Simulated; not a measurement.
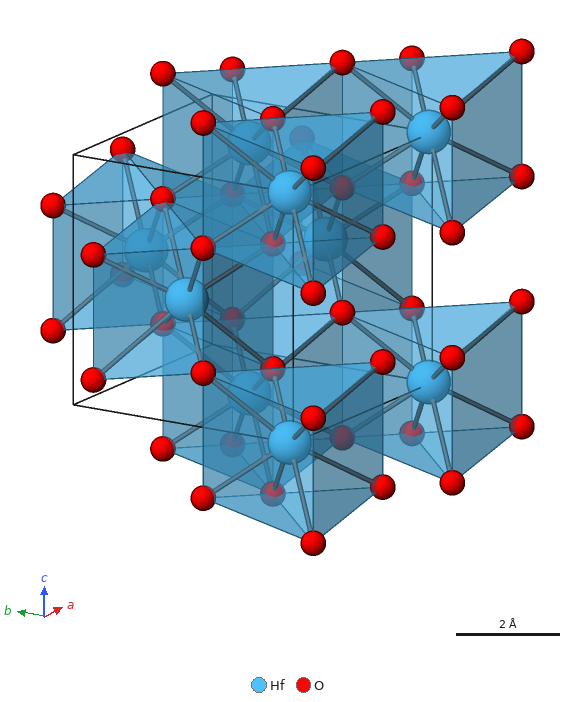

Figure 1. The structure (polyhedral view of the cell 2 times as large as that of the calculation, set on its symmetry axes, seen at an oblique angle; polyhedra are completed across the faces of the cell). An atom can appear more than once, as a periodic image.

**Single-point calculation, with input and output: HfO2**

- system: HfO2 (6 atoms in the cell)
- method: DFT PBE, scalar-relativistic, plane waves, PAW, PAW set soft_1, no spin polarisation

The structure derives from an entry of the Crystallography Open Database. Figures and captions count atoms from 1; the log counts them from 0 in places.

### The input
```yaml
crystal:
  lattice:
    - [0.0, -2.5489194559, -2.5489194559]
    - [0.0, 2.5489194559, -2.5489194559]
    - [5.0978389119, 0.0, 0.0]
  atoms:
    - { symbol: Hf, position: [0.5154182981, 0.4845817019, 0.5] }
    - { symbol: Hf, position: [-0.0154182981, 0.0154182981, 0.0] }
    - { symbol: O, position: [0.0001124678, 0.5001124678, 0.698095653] }
    - { symbol: O, position: [0.4998875322, -0.0001124678, 0.301904347] }
    - { symbol: O, position: [0.0001124678, 0.5001124678, 0.198095653] }
    - { symbol: O, position: [0.4998875322, -0.0001124678, 0.801904347] }
basis:
  ecutwfc: 520.0
kpoints:
  mp_grid: { grid: [6, 6, 6] }
hamiltonian:
  xc: pbe
  pseudopotentials: { kind: paw, paw: { folder: soft_1 } }
scf:
  occupations: { method: gaussian, width: 0.05 }
output:
  forces: true
  stress: true
  eigenvalues: true
  write_density: true
  write_potential: true
  elf: true
  volumetric_format: npy
```

Run on 2 threads of Arm Neoverse N1, 98 GiB of memory available, shared host.

Run as:
```bash
dft run input.yaml --threads 2 --pin off --max-ram 4096MiB --backend cpu --events-out ev --progress --plain --runs-dir out
```

### What the program printed
```
Engine: dft, aarch64-unknown-linux-gnu
Pseudopotentials: kind: paw
Pseudopotential: Hf, paw, valence charge 26, recommended cutoff 420 eV (normal), [file]
Pseudopotential: O, paw, valence charge 6, recommended cutoff 420 eV (normal), [file]
Functional definition: PBE
  parameter kappa = 0.804
  parameter beta = 0.06672455060314922
  exchange = pbe_x(kappa = kappa, mu = beta*pi^2/3)
  correlation = pbe_c(beta = beta)
Crystal: 6 atoms, lattice volume = 66.241 Å³
Basis set: ecut = 520 eV, 1787 PW (Γ), exchange–correlation on 54×54×80 points (8 copies of the dense FFT grid, shifted against one another)
Bands: 46, of which v1, the nominal top of the filled ones, is band 38 counted from 1 (37 counted from 0)
Symmetry: 4 space group operations
Space group: C2/c (ITA 15), of the structure as read, at distance tolerance 4.0e-5 Å
k-points: 68 of 216
Non-local potential: Hf, projectors of the file, l = 0: 3, l = 1: 2, l = 2: 2, l = 3: 3
Non-local potential: O, projectors of the file, l = 0: 2, l = 1: 2, l = 2: 1
PAW form: soft (Blöchl's): semilocal exchange-correlation on the pseudo side does not see the compensation charge
PAW one-centre angular grid: Hf, 590 points (default); XC on 64 Gauss nodes
PAW one-centre angular grid: O, 110 points (default); XC on 64 Gauss nodes
Initial density: superposition of atomic densities (chi_scale 0.1, normalization cell, long waves kept (reshape's long-wave potential 0.00 eV rms))
Initial wavefunctions: pseudopotential atomic-orbital guess
Functional: x = pbe(κ = 0.804, μ = 0.2195149727645171), c = pbe(β = 0.06672455060314922)
SCF iter   1: F=—  HF=-33725.781237 eV  |F-HF|=—  |Δ(HF+E_count)|=         —  Δρ=8.78e-2  dr2=3.92e0  ethr=3.10e-3  ⟨swp⟩=5.7  Hψ=9796  notcnv=0
preconditioner: auto → Resta (q_TF=auto, 2.792 Å⁻¹)  ε∞=5.0  [insulator: Δε(μ)=3.743 eV  Ē_g=19.337 eV  σ=0.050 eV  W_gap=1.00  n_scr=28 (ndim 8)  ℏωp=38.7 eV  f_vac=0.001  D(μ)=0.00/eV (n_scr^D=0)  ε∞_Penn≈5.0]
SCF iter   2: F=—  HF=-33724.918632 eV  |F-HF|=—  |Δ(HF+E_count)|=   8.63e-1  Δρ=4.37e-2  dr2=1.08e0  ethr=3.10e-3  ⟨swp⟩=2.0  Hψ=6388  notcnv=0  defer=248
SCF iter   3: F=—  HF=-33724.716725 eV  |F-HF|=—  |Δ(HF+E_count)|=   2.02e-1  Δρ=2.16e-2  dr2=2.68e-1  ethr=1.41e-3  ⟨swp⟩=2.0  Hψ=5212  notcnv=0  defer=248
SCF iter   4: F=—  HF=-33724.590214 eV  |F-HF|=—  |Δ(HF+E_count)|=   1.27e-1  Δρ=7.90e-3  dr2=3.07e-2  ethr=3.52e-4  ⟨swp⟩=2.8  Hψ=5861  notcnv=0  defer=248
SCF iter   5: F=—  HF=-33724.611141 eV  |F-HF|=—  |Δ(HF+E_count)|=   2.09e-2  Δρ=3.69e-3  dr2=8.11e-3  ethr=4.04e-5  ⟨swp⟩=2.0  Hψ=5056  notcnv=0  defer=248
SCF iter   6: F=—  HF=-33724.609865 eV  |F-HF|=—  |Δ(HF+E_count)|=   1.28e-3  Δρ=8.16e-4  dr2=4.37e-4  ethr=1.07e-5  ⟨swp⟩=2.0  Hψ=5460  notcnv=0  defer=248
SCF iter   7: F=—  HF=-33724.610949 eV  |F-HF|=—  |Δ(HF+E_count)|=   1.08e-3  Δρ=5.05e-4  dr2=1.40e-4  ethr=5.75e-7  ⟨swp⟩=2.0  Hψ=5494  notcnv=0  defer=247
SCF iter   8: F=—  HF=-33724.611086 eV  |F-HF|=—  |Δ(HF+E_count)|=   1.37e-4  Δρ=8.34e-5  dr2=2.87e-6  ethr=1.85e-7  ⟨swp⟩=2.0  Hψ=4997  notcnv=0  defer=247
SCF iter   9: F=—  HF=-33724.611126 eV  |F-HF|=—  |Δ(HF+E_count)|=   3.92e-5  Δρ=1.90e-5  dr2=1.30e-7  ethr=3.78e-9  ⟨swp⟩=2.0  Hψ=5696  notcnv=0  defer=247
SCF iter  10: F=-33724.611126 eV  HF=-33724.611126 eV  |F-HF|=4.16e-9  |Δ(HF+E_count)|=   2.26e-7  Δρ=2.88e-6  dr2=3.12e-9  ethr=1.32e-10  ⟨swp⟩=15.0  Hψ=25808  notcnv=0
SCF 1 converged in 10 iterations: F = -33724.611126 eV  dr2 = 3.12e-9
  greatest PAW one-centre occupation: 0.999 electrons in one spin orbital (limit 2), on the Hf atom at site 1 (counted from 0), in its partial waves of l = 0
```

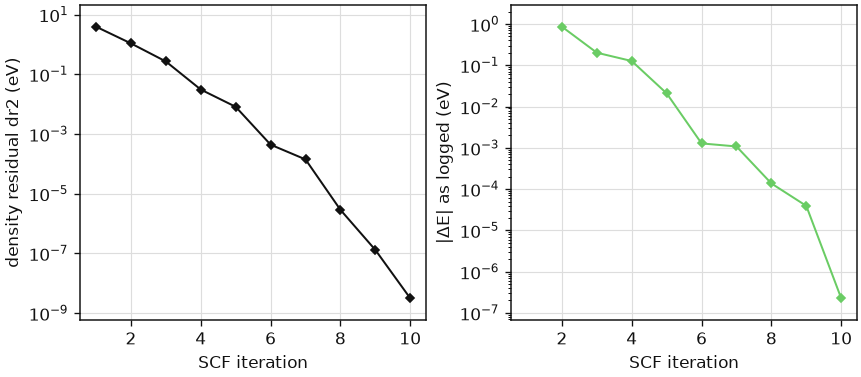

Figure 2. Convergence of the self-consistent field: density residual dr2 and size of the energy change against the SCF iteration. The residual falls at every step.

```
SCF converged after 10 iterations
Free energy (F): -33724.611126 eV
Harris-Foulkes:  -33724.611126 eV  (|F-HF|=4.16e-9)
Internal energy: -33724.611126 eV  (E = F + TS)
E sigma→0 (E₀):  -33724.611126 eV
Fermi energy:    16.155032 eV
--- Per-component energies (eV) ---
  E_band       = -11.474982
  E_kinetic    = 1488.083356
  E_local      = -14136.952250  (includes V_loc(G=0)·N_el)
  E_nonlocal   = 339.012710
  E_hartree    = 6738.107892
  E_xc         = -820.165149
  E_vxc        = -876.224587  (∫ρ·V_xc dr)
  E_paw        = -16051.966424  (= ΣΔE_a)
  E_vpaw       = -301.613462  (= ΣTr[D̂ρ^β])
  E_aug_tail   = 0.000978  (compensation charges beyond the density's cutoff)
  E_ewald      = -11280.732238
  E_smearing   = -0.000000  (= −TS)
  E_closure    = -0.000000  (closes the sum)
  Σ components = -33724.611126   (vs F -33724.611126, Δ=0.00e0)
--- Forces (eV/Å), atoms counted from 1 ---
  atom   1  Hf     0.00000000     0.85512663     0.00000000
  atom   2  Hf     0.00000000    -0.85512663     0.00000000
  atom   3  O      0.18721562    -0.46952710    -0.20908279
  atom   4  O     -0.18721562    -0.46952710     0.20908279
  atom   5  O      0.18721562     0.46952710    -0.20908279
  atom   6  O     -0.18721562     0.46952710     0.20908279
  max |Σ_I F_I| component: 5.55e-17 eV/Å
--- Stress (GPa, compression-positive) ---
       12.860853       0.000000      -4.835819
        0.000000       4.049883       0.000000
       -4.835819       0.000000       3.937988
  P = ⅓ Tr σ = 6.9496 GPa (69.496 kbar)
--- Band table (eV; the first three rows and the last of 68) ---
  k-point 0: bands = ["-46.4650", "-46.4471", "-15.5025", "-15.1373", "-15.1274", "-15.0795", "-15.0142", "-15.0100", "-4.2659", "-2.7360", "-2.2703", "-1.8424", "3.6710", "3.6727", "3.6748", "3.6826", "3.6860", "3.7014", "3.7094", "3.7180", "3.7181", "3.7244", "3.7317", "3.7362", "3.7404", "3.8987", "8.4431", "9.0405", "9.2631", "9.2754", "11.1041", "11.1354", "12.4385", "12.4829", "13.3620", "13.5701", "13.6097", "13.8550", "18.3912", "18.4805", "19.5431", "20.0074", "20.4533", "21.5150", "22.7741", "22.8819"]
  k-point 1: bands = ["-46.4638", "-46.4483", "-15.4767", "-15.1381", "-15.1201", "-15.0995", "-15.0220", "-15.0199", "-4.1493", "-2.6799", "-2.4374", "-1.8969", "3.6721", "3.6737", "3.6753", "3.6837", "3.6870", "3.7030", "3.7147", "3.7168", "3.7196", "3.7240", "3.7289", "3.7319", "3.7346", "3.8793", "8.7047", "9.3141", "9.3329", "9.3549", "10.8503", "10.8704", "12.6570", "12.6837", "12.9045", "13.4119", "13.5949", "13.6329", "18.4817", "18.6388", "19.5941", "19.8751", "20.7658", "21.9195", "22.8207", "22.9163"]
  k-point 2: bands = ["-46.4606", "-46.4516", "-15.4046", "-15.1982", "-15.0999", "-15.0980", "-15.0431", "-15.0430", "-3.8232", "-2.8491", "-2.5225", "-2.0643", "3.6748", "3.6762", "3.6791", "3.6859", "3.6884", "3.7065", "3.7084", "3.7127", "3.7159", "3.7208", "3.7285", "3.7303", "3.7448", "3.8335", "9.3920", "9.5366", "9.6107", "10.0858", "10.3793", "10.3929", "11.8110", "12.3819", "12.9797", "12.9929", "13.6473", "13.6698", "18.7393", "19.0473", "19.5369", "19.6684", "21.4290", "22.7696", "23.0255", "23.0286"]
  k-point 67: bands = ["-46.4467", "-46.4467", "-15.3581", "-15.3581", "-15.3415", "-15.3415", "-15.1685", "-15.1685", "-2.3269", "-2.3269", "-2.3120", "-2.3120", "3.6678", "3.6678", "3.6747", "3.6747", "3.6849", "3.6849", "3.6881", "3.6881", "3.6964", "3.6964", "3.7415", "3.7415", "3.7427", "3.7427", "9.3390", "9.3390", "9.3725", "9.3725", "11.9193", "11.9193", "11.9513", "11.9513", "12.2914", "12.2914", "13.6765", "13.6765", "19.6139", "19.6139", "20.1326", "20.1326", "21.0753", "21.0753", "21.1469", "21.1469"]
```

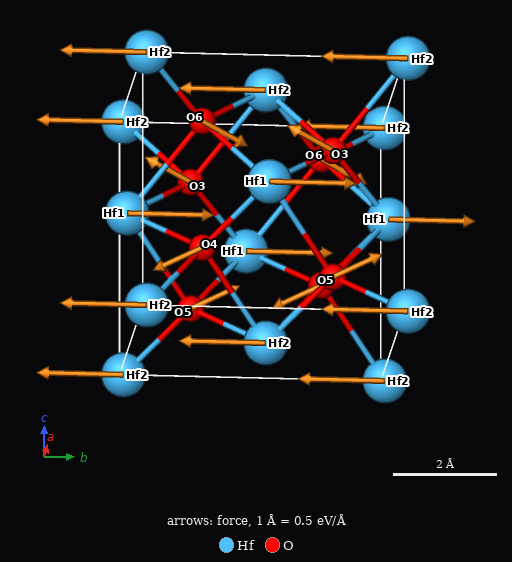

Figure 3. Forces on the atoms as orange arrows (ball-and-stick view of the cell 2 times as large as that of the calculation, set on its symmetry axes, seen at an oblique angle; atoms are numbered from 1 in the order of the input). The largest act on Hf1, Hf2 (0.86 eV/Å); all 4 O atoms (0.55 eV/Å). The geometry is not a stationary point of this energy.

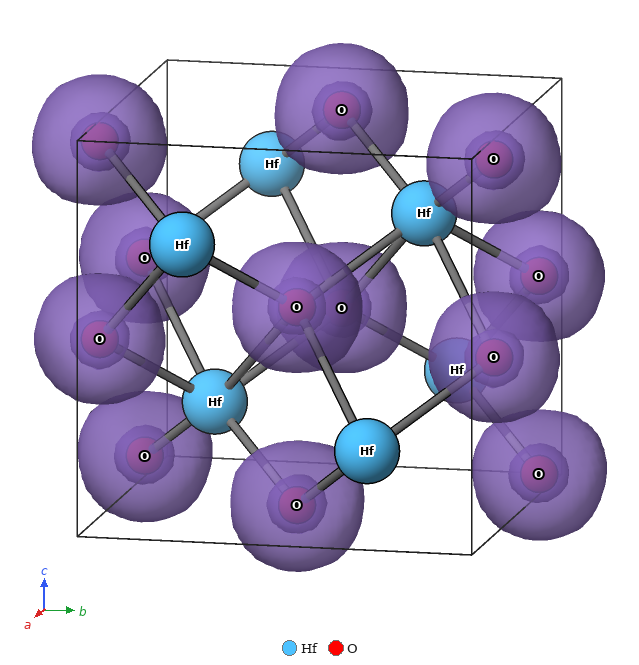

Figure 4. Isosurface of the electron localisation function at 0.7 (purple), seen slightly off an axis. Only the valence region is drawn (cores and ρ < 0.01 e/Å³ removed). Sticks mark near contacts. The outline is the cell set on symmetry axes. Values along some short contacts: Hf–O (2.02 Å): the ELF peaks at about 0.85 in the valence shell of O, 0.6 Å from its nucleus, and drops to about 0.20 between the two atoms. Hf–O (2.12 Å): the ELF peaks at about 0.85 in the valence shell of O, 0.6 Å from its nucleus, and drops to about 0.20 between the two atoms. The fields are those of the smooth PAW valence density.

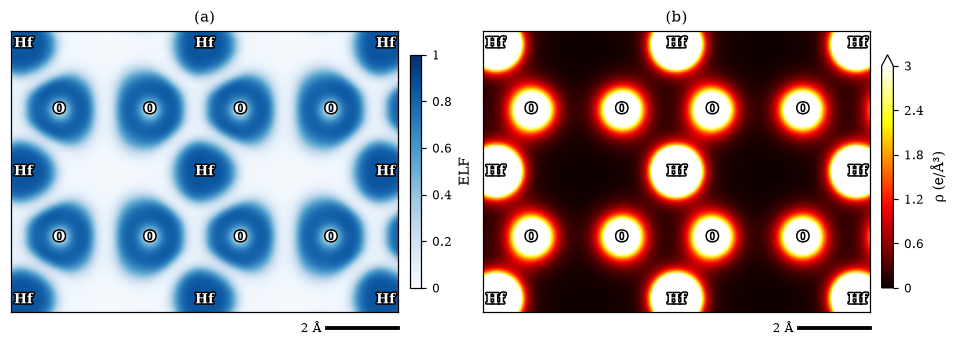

Figure 5. (a) ELF; (b) valence charge density (pseudo) on the (110) plane of the conventional cell. The section cuts through Hf and O sites. Hf–O (2.02 Å): the density is about 0.82 e/Å³ at the midpoint; the ELF peaks at about 0.85 in the valence shell of O, 0.6 Å from its nucleus, and drops to about 0.20 between the two atoms. Hf–O (2.12 Å): ρ is about 0.65 e/Å³ halfway; the ELF peaks at about 0.85 in the valence shell of O, 0.6 Å from its nucleus, and drops to about 0.20 between the two atoms. Hf–O (2.33 Å): ρ is about 0.39 e/Å³ halfway; the ELF peaks at about 0.85 in the valence shell of O, 0.6 Å from its nucleus, and drops to about 0.10 between the two atoms. Away from the nuclei the density in this plane falls to 0.02 e/Å³ at its lowest. The strong features right at Hf lie inside the PAW spheres (semicore, d or f shells) and say nothing about bonding.

### Key numbers

| quantity | value |
| --- | --- |
| outcome | converged |
| space group (tolerance 0.01 Å) | C2/c (15) |
| electrons treated | 76 |
| free energy | −33724.6111 eV |
| Fermi energy | 16.155 eV |
| gap on the k-point mesh | 4.47 eV |
| pressure | 6.95 GPa |
| largest force (length of the vector) | 0.855 eV/Å |
| wall time | 24 s (CPU time 48 s) |
| peak memory | 0.48 GiB |

### Notes

Spin–orbit coupling is left out, which matters for Hf.
